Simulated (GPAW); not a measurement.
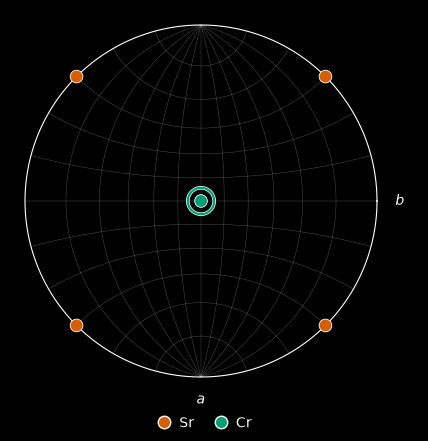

Directions from one oxygen atom at (0, 0, 1/2) to its bonded neighbours, in stereographic projection down c (filled: above the plane of the page or in it, open: below). Crystal: SrCrO3, a cell listed in the Materials Project, as set up for an electronic-structure calculation. All values are computed from the atomic coordinates in the standard setting (tolerance 0.002 Å).

Neighbours are counted up to 3.18 Å for Sr, 2.49 Å for Cr.

```
Sr Cr O
1.0
     3.89320    0.00000    0.00000
     0.00000    3.89320    0.00000
     0.00000    0.00000    3.89320
Sr Cr O
1 1 3
Direct
  0.50000 0.50000 0.50000
  0.00000 0.00000 0.00000
  0.00000 0.00000 0.50000
  0.00000 0.50000 0.00000
  0.50000 0.00000 0.00000
```

> How many neighbours are there, and at what angles?

6: 2 Cr at 1.95 Å, 4 Sr at 2.75 Å. Angles between bonds: 90° (12×), 180° (3×).

> What is the site's symmetry in the crystal?

Point group 4/mmm (D4h), order 16: one fourfold axis, four twofold axes, five mirror planes, an inversion centre. In Pm-3m, No. 221 this is Wyckoff position 3d.

The PBE single point behind this (5 atoms in its input) took 78 s (wall time) on one thread of Arm Neoverse V2. The host was shared with other jobs, which can slow a run.
